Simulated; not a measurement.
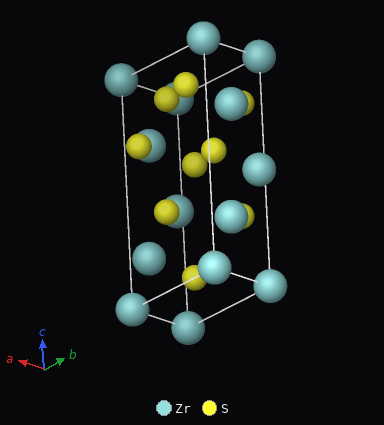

Drawn in the spheres-only manner and seen from a general direction. The parallelepiped is the unit cell.

ZrS2, a = 3.69 Å, b = 6.76 Å, c = 12.79 Å, α = 90.00°, β = 86.70°, γ = 90.00°.

Method used: DFT PBE, scalar-relativistic, plane waves, PAW. It ran with a 420 eV plane-wave basis, Brillouin-zone sampling on a 7×4×2 mesh, Gaussian smearing of 0.05 eV, no spin polarisation.

**What is the electronic character?**

A semiconductor at this level, with a gap of 1.15 eV on the k-mesh (the true edges may lie between mesh points, so the gap can be somewhat smaller).

**State the hydrostatic pressure.**

The computed pressure is 2.3 GPa (compressed: it would expand). The stress isn't hydrostatic: its largest component is 4.8 GPa in size.

Provenance: a structure as deposited in the Crystallography Open Database. The cell was then strained or its atoms displaced on purpose. It went into a calculation with the program.

At this level of theory the run's own cell isn't at rest (forces up to 6.4 eV/Å), so its distances can differ from those at equilibrium, the more so the softer the solid.

Run time: the PBE single point behind this (12 atoms in its input) needed 18 s on 2 threads of Intel Xeon Platinum 8124M (Skylake/Cascade Lake), with a peak memory of 0.81 GiB. Launch command: `dft run input.yaml --threads 2 --pin off --max-ram 5120MiB --backend cpu --events-out ev --progress --plain --runs-dir out`. The host was shared with other jobs. The program was a development build.
